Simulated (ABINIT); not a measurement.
WO$_{2}$: band-structure run (part 2 of 2)

Continued. System: WO$_{2}$ (P2₁/c, 6 atoms in the cell). Method: Kohn-Sham DFT of a periodic cell, AM05, JTH PAW PBE v2.0 (ABINIT 10.8.3); cutoff 761.92 eV, 10×6×6 k-mesh, fermi-dirac of 0.05 eV. The structure derives from a Materials Project entry. The run did not end well.

Geometry of the input (Å; fractional positions):
```
3.2126  0.0000  0.0000
0.0000  4.8370  0.0000
-3.1779  0.0000  4.8044
W  0.0000  0.0000  0.5000
W  0.0000  0.5000  0.0000
O  0.7077  0.8023  0.7040
O  0.2923  0.3023  0.7960
O  0.2923  0.1977  0.2960
O  0.7077  0.6977  0.2040
```

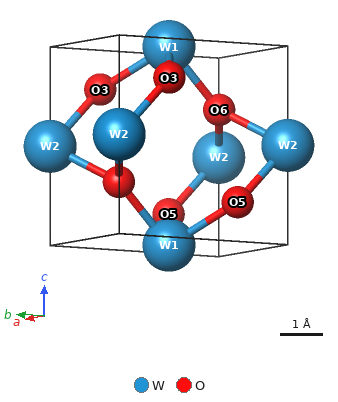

Figure 1. The structure (ball-and-stick view of the reduced cell, seen at an oblique angle; atoms are numbered from 1 in the order of the input). An atom can appear more than once, as a periodic image.

**The program's output, continued**
```
     iter   Etot(hartree)      deltaE(h)  residm     nres2
 ETOT  1  -194.57808225072    -1.946E+02 1.158E+01 2.008E+01
 ETOT  2  -202.95430193439    -8.376E+00 5.253E-02 2.288E+02
 ETOT  3  -202.69101364080     2.633E-01 3.447E-02 8.809E+01
 ETOT  4  -202.57859766309     1.124E-01 4.536E-02 3.427E+01
 ETOT  5  -202.50428768528     7.431E-02 1.450E-02 1.373E+00
 ETOT  6  -202.50685793877    -2.570E-03 5.038E-03 9.760E-02
 ETOT  7  -202.50706996318    -2.120E-04 1.995E-03 8.597E-02
 ETOT  8  -202.50697759907     9.236E-05 4.857E-03 1.988E-03
 ETOT  9  -202.50699558321    -1.798E-05 4.892E-03 1.937E-04
 ETOT 10  -202.50699750676    -1.924E-06 1.396E-03 3.161E-05
 ETOT 11  -202.50699769350    -1.867E-07 6.820E-04 1.207E-05
 ETOT 12  -202.50699769800    -4.497E-09 5.369E-04 3.765E-07
 ETOT 13  -202.50699769840    -4.057E-10 3.916E-04 3.710E-08
 ETOT 14  -202.50699769862    -2.146E-10 4.297E-04 6.839E-09
 ETOT 15  -202.50699769862    -9.379E-13 5.519E-04 3.534E-10

 At SCF step   15       nres2   =  3.53E-10 < tolvrs=  1.00E-09 =>converged.

 Cartesian components of stress tensor (hartree/bohr^3)
  sigma(1 1)=  1.40642541E-03  sigma(3 2)=  0.00000000E+00
  sigma(2 2)=  5.90131022E-04  sigma(3 1)=  3.69564280E-05
  sigma(3 3)=  5.82499292E-04  sigma(2 1)=  0.00000000E+00

--- !ResultsGS
iteration_state: {dtset: 1, }
comment   : Summary of ground state results
lattice_vectors:
- [  6.0708537,   0.0000000,   0.0000000, ]
- [  0.0000000,   9.1406317,   0.0000000, ]
- [ -6.0053178,   0.0000000,   9.0790882, ]
lattice_lengths: [   6.07085,    9.14063,   10.88548, ]
lattice_angles: [ 90.000, 123.482,  90.000, ] # degrees, (23, 13, 12)
lattice_volume:   5.0381166E+02
convergence: {deltae: -9.379E-13, res2:  3.534E-10, residm:  5.519E-04, diffor: null, }
etotal    :  -2.02506998E+02
entropy   :   0.00000000E+00
fermie    :   2.26598133E-01
cartesian_stress_tensor: # hartree/bohr^3
- [  1.40642541E-03,   0.00000000E+00,   3.69564280E-05, ]
- [  0.00000000E+00,   5.90131022E-04,   0.00000000E+00, ]
- [  3.69564280E-05,   0.00000000E+00,   5.82499292E-04, ]
pressure_GPa:  -2.5293E+01
xred      :
- [ -6.3706E-17,   0.0000E+00,   5.0000E-01,  W]
- [  0.0000E+00,   5.0000E-01,   0.0000E+00,  W]
- [  7.0766E-01,   8.0226E-01,   7.0405E-01,  O]
- [  2.9234E-01,   3.0226E-01,   7.9595E-01,  O]
- [  2.9234E-01,   1.9774E-01,   2.9595E-01,  O]
- [  7.0766E-01,   6.9774E-01,   2.0405E-01,  O]
cartesian_forces: # hartree/bohr
- [ -0.00000000E+00,  -0.00000000E+00,   7.22801448E-20, ]
- [ -0.00000000E+00,  -0.00000000E+00,   7.22801448E-20, ]
- [ -1.84629753E-03,  -3.47211193E-03,   2.04582127E-03, ]
- [  1.84629753E-03,  -3.47211193E-03,  -2.04582127E-03, ]
- [  1.84629753E-03,   3.47211193E-03,  -2.04582127E-03, ]
- [ -1.84629753E-03,   3.47211193E-03,   2.04582127E-03, ]
force_length_stats: {min:   7.22801448E-20, max:   4.43280503E-03, mean:   2.95520336E-03, }
...

 Integrated electronic density in atomic spheres:
 ------------------------------------------------
 Atom  Sphere_radius  Integrated_density
    1        2.41189         11.54789440
    2        2.41189         11.54789440
    3        1.41465          4.52840565
    4        1.41465          4.52840565
    5        1.41465          4.52840565
    6        1.41465          4.52840565

================================================================================

 ----iterations are completed or convergence reached----

 Mean square residual over all n,k,spin=   55.017E-08; max=  55.188E-05
 reduced coordinates (array xred) for    6 atoms
      -0.000000000000      0.000000000000      0.500000000000
       0.000000000000      0.500000000000      0.000000000000
       0.707661000000      0.802264000000      0.704049500000
       0.292339000000      0.302264000000      0.795950500000
       0.292339000000      0.197736000000      0.295950500000
       0.707661000000      0.697736000000      0.204049500000
 rms dE/dt=  2.1149E-02; max dE/dt=  3.1737E-02; dE/dt below (all hartree)
    1       0.000000000000      0.000000000000      0.000000000000
    2       0.000000000000      0.000000000000      0.000000000000
    3       0.011208602198      0.031737296433     -0.029661795048
    4      -0.011208602198      0.031737296433      0.029661795048
    5      -0.011208602198     -0.031737296433      0.029661795048
    6       0.011208602198     -0.031737296433     -0.029661795048

 cartesian coordinates (angstrom) at end:
    1     -1.58893865215923     0.00000000000000     2.40222328151880
    2      0.00000000000000     2.41850699836439     0.00000000000000
    3      0.03601867782104     3.88056219707162     3.38256820048334
    4     -1.59027720215566     1.46205519870723     3.82410164407306
    5     -0.00133854999643     0.95645179965716     1.42187836255426
    6      1.62495732998027     3.37495879802155     0.98034491896454

 cartesian forces (hartree/bohr) at end:
    1     -0.00000000000000    -0.00000000000000     0.00000000000000
    2     -0.00000000000000    -0.00000000000000     0.00000000000000
    3     -0.00184629752784    -0.00347211192858     0.00204582126646
    4      0.00184629752784    -0.00347211192858    -0.00204582126646
    5      0.00184629752784     0.00347211192858    -0.00204582126646
    6     -0.00184629752784     0.00347211192858     0.00204582126646
 frms,max,avg= 2.0896443E-03 3.4721119E-03   0.000E+00  0.000E+00  0.000E+00 h/b

 cartesian forces (eV/Angstrom) at end:
    1     -0.00000000000000    -0.00000000000000     0.00000000000000
    2     -0.00000000000000    -0.00000000000000     0.00000000000000
    3     -0.09494043612238    -0.17854317399786     0.10520035927987
    4      0.09494043612238    -0.17854317399786    -0.10520035927987
    5      0.09494043612238     0.17854317399786    -0.10520035927987
    6     -0.09494043612238     0.17854317399786     0.10520035927987
 frms,max,avg= 1.0745383E-01 1.7854317E-01   0.000E+00  0.000E+00  0.000E+00 e/A
 length scales=  1.000000000000  1.000000000000  1.000000000000 bohr
              =  0.529177210544  0.529177210544  0.529177210544 angstroms
 Fermi (or HOMO) energy (hartree) =   0.22660   Average Vxc (hartree)=  -0.41325
 Eigenvalues (hartree) for nkpt= 128  k points:
 kpt#   1, nband= 32, wtk=  0.00278, kpt=  0.0000  0.0000  0.0000 (reduced coord)
  -2.55970   -2.55959   -1.24373   -1.24367   -1.24230   -1.24145   -1.23711   -1.23709
  -0.53977   -0.50590   -0.47643   -0.47628   -0.11433   -0.09499   -0.05221   -0.03045
  -0.03032    0.02993    0.03186    0.03826    0.07841    0.08924    0.08972    0.11238
   0.18162    0.19076    0.21451    0.21941    0.22039    0.31814    0.31819    0.32439
      occupation numbers for kpt#   1
   2.00000    2.00000    2.00000    2.00000    2.00000    2.00000    2.00000    2.00000
   2.00000    2.00000    2.00000    2.00000    2.00000    2.00000    2.00000    2.00000
   2.00000    2.00000    2.00000    2.00000    2.00000    2.00000    2.00000    2.00000
   2.00000    2.00000    1.99722    1.96079    1.93415    0.00000    0.00000    0.00000
 prteigrs : prtvol=0 or 1, do not print more k-points.

--- !EnergyTerms
iteration_state     : {dtset: 1, }
comment             : Components of total free energy in Hartree
kinetic             :  4.33040349498840E+01
hartree             :  4.61958999238758E+01
xc                  : -2.64232096183114E+01
Ewald energy        : -1.51775797184914E+02
psp_core            :  1.16127903256301E+01
local_psp           : -1.36624273128361E+02
PAW spherical_terms :  1.12053093681470E+01
internal            : -2.02505245364050E+02
'-kT*entropy'       : -1.74085942392233E-03
total_energy        : -2.02506986223473E+02
total_energy_eV     : -5.51049581963649E+03
...

--- !EnergyTermsDC
iteration_state     : {dtset: 1, }
comment             : '"Double-counting" decomposition of free energy'
band_energy         : -2.81684832158348E+01
Ewald energy        : -1.51775797184914E+02
psp_core            :  1.16127903256301E+01
xc_dc               : -4.93356931639498E+01
PAW spherical_terms :  1.51619263998726E+01
internal            : -2.02505256839196E+02
'-kT*entropy'       : -1.74085942392233E-03
total_energy_dc     : -2.02506997698620E+02
total_energy_dc_eV  : -5.51049613189113E+03
...

--- !EnergyTermsWithPAWCore
iteration_state     : {dtset: 1, }
comment             : 'Components of total free energy, including PAW core contributions'
Total energy        : -3.25674766361774E+04
Total energy DC     : -3.25674766476525E+04
Total energy (eV)   : -8.86206185803984E+05
Total energy DC (eV): -8.86206186116239E+05
...

 Cartesian components of stress tensor (hartree/bohr^3)
  sigma(1 1)=  1.40642541E-03  sigma(3 2)=  0.00000000E+00
  sigma(2 2)=  5.90131022E-04  sigma(3 1)=  3.69564280E-05
  sigma(3 3)=  5.82499292E-04  sigma(2 1)=  0.00000000E+00

-Cartesian components of stress tensor (GPa)         [Pressure= -2.5293E+01 GPa]
- sigma(1 1)=  4.13784641E+01  sigma(3 2)=  0.00000000E+00
- sigma(2 2)=  1.73622541E+01  sigma(3 1)=  1.08729565E+00
- sigma(3 3)=  1.71377209E+01  sigma(2 1)=  0.00000000E+00

================================================================================
== DATASET  2 ==================================================================

--- !DatasetInfo
iteration_state: {dtset: 2, }
dimensions: {natom: 6, nkpt: 3005, mband: 38, nsppol: 1, nspinor: 1, nspden: 1, mpw: 3590, }
cutoff_energies: {ecut:  28.0, pawecutdg:  50.0, }
electrons: {nelect:   5.20000000E+01, charge:   0.00000000E+00, occopt:   3.00000000E+00, tsmear:   1.83747000E-03, }
meta: {optdriver: 0, ionmov: 0, optcell: 0, iscf: -2, paral_kgb: 0, }
...

 mkfilename : getden/=0, take file _DEN from output of DATASET   1.

 Real(R)+Recip(G) space primitive vectors, cartesian coordinates (Bohr,Bohr^-1):
 R(1)=  6.0708537  0.0000000  0.0000000  G(1)=  0.1647215  0.0000000  0.1089542
 R(2)=  0.0000000  9.1406317  0.0000000  G(2)=  0.0000000  0.1094016  0.0000000
 R(3)= -6.0053178  0.0000000  9.0790882  G(3)=  0.0000000  0.0000000  0.1101432
 Unit cell volume ucvol=  5.0381166E+02 bohr^3
 Angles (23,13,12)=  9.00000000E+01  1.23482445E+02  9.00000000E+01 degrees

 Coarse grid specifications (used for wave-functions):

 getcut: wavevector=  0.0000  0.0000  0.0000  ngfft=  30  45  54
         ecut(hartree)=     28.000   => boxcut(ratio)=   2.02084

 Fine grid specifications (used for densities):

 getcut: wavevector=  0.0000  0.0000  0.0000  ngfft=  40  60  72
         ecut(hartree)=     50.000   => boxcut(ratio)=   2.06217
--------------------------------------------------------------------------------

================================================================================
```

**What the run reported**

```json
{"quantity": "outcome", "value": "stopped at the time limit"}
{"quantity": "space group (tolerance 0.01 Å)", "value": "P2₁/c (14)"}
{"quantity": "electrons treated", "value": "52"}
{"quantity": "free energy", "value": "−5510.4961 eV"}
{"quantity": "Fermi energy", "value": "6.166 eV"}
{"quantity": "gap on the k-point mesh", "value": "none (metallic)"}
{"quantity": "pressure", "value": "−25.29 GPa"}
{"quantity": "largest force (length of the vector)", "value": "0.228 eV/Å"}
{"quantity": "hardware", "value": "4 threads of Arm Neoverse V2, 24 GiB of memory available, shared host"}
{"quantity": "wall time", "value": "36 min"}
{"quantity": "peak memory", "value": "0.36 GiB"}
```

**Diagnosis**

The run was cut off by its time limit, so the output is incomplete.
